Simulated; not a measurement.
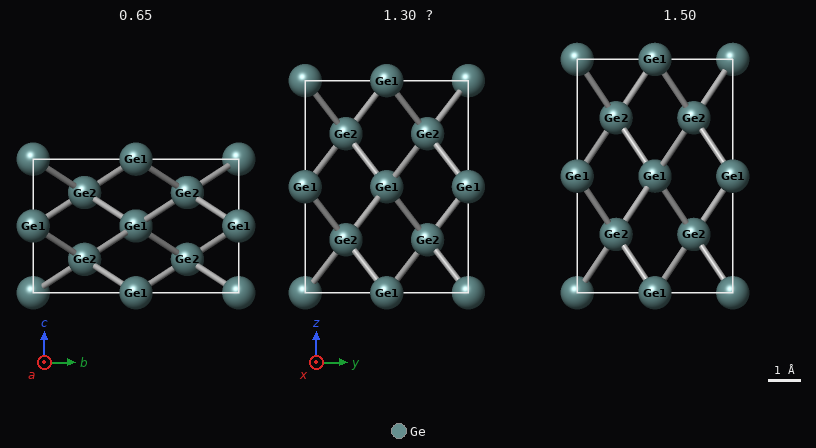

Solid Ge (Fd-3m): the ratio of the cell's length along z to its lengths across, counted as 1 for the reference, is changed at fixed volume (a tetragonal or Bain path), with the atoms kept at their fractional coordinates. x, y and z are the Cartesian axes of the input. A ball-and-stick model of the conventional cell (4 times the calculation's cell), seen along the a axis. Lengths and directions refer to the drawn axes.

Computed with DFT PBEsol, scalar-relativistic, plane waves, PAW. Settings: plane-wave cutoff 420 eV; k-point mesh 20 × 20 × 20; occupations gaussian; smearing width 0.15 eV; no spin polarisation. Energies (free energies at the smearing named) are counted from the relaxed crystal.

```csv
axial ratio over its reference value,ΔE (meV/atom)
0.650,261
0.707,203
0.780,130
0.850,68
0.920,21
0.960,5
1.000,0
1.050,8
1.100,34
1.200,127
1.300,?
1.414,381
1.500,444
```

Fill in the missing row.

Answer. A straight line between the two neighbours gives 246 meV/atom. A cubic through the four nearest rows (1.100, 1.200, 1.414, 1.500) gives, with Lagrange weights, (−0.1815)(34) + (0.7103)(127) + (0.6922)(381) + (−0.2209)(444) = 250 meV/atom. The calculation gives 253 meV/atom, so the cubic is 3 meV/atom too low and the straight line 7 meV/atom too low, as the curve bends downwards here.

The whole profile:

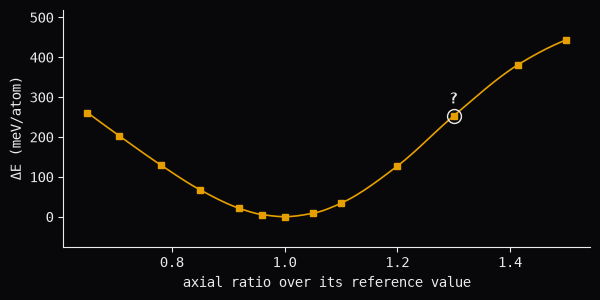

Run times: 13 of the runs behind this (PBEsol single point; inputs of 2 atoms) needed 11 to 33 s of wall time each (median 26 s), on one thread of Arm Neoverse V2. Launch command: `dft run input.yaml --threads 1 --pin off --max-ram 2560MiB --backend cpu --events-out ev --progress --plain --runs-dir out`. The hosts were shared, so the times are rough. The program was a development build.
